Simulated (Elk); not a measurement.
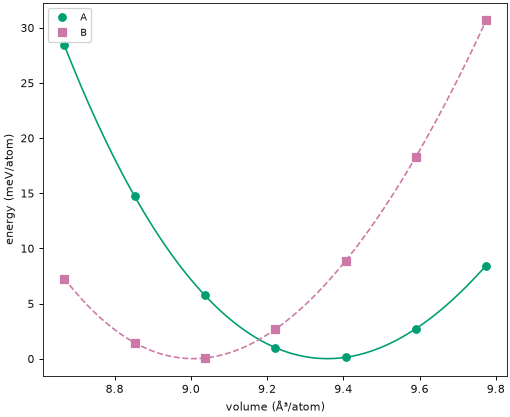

The figure shows the energy against volume, with one curve for each functional, for MgO (space group Fm-3m). The labels are replaced by letters. In alphabetical order the cases are: LDA; PBEsol.

Computed with Elk 11.2.3 (patched build): all-electron LAPW DFT, no spin polarisation; energies at scaled volumes of the given cell, shape and fractions fixed, counted from the fit's minimum, third-order Birch-Murnaghan fit. All runs: no spin polarisation.

k mesh 11×11×11; occupations Fermi–Dirac; smearing width 0.05 eV; potentials APW+lo converged.

Which letter stands for which functional?

Answer. A: PBEsol; B: LDA.

Wall times with 2 atoms in the input: LDA equation of state, 2.3 min; PBEsol single point, 2.8 min. They ran on 4 threads of Arm Neoverse V2. This isn't a like-for-like benchmark. The hosts were shared, so the times are rough.
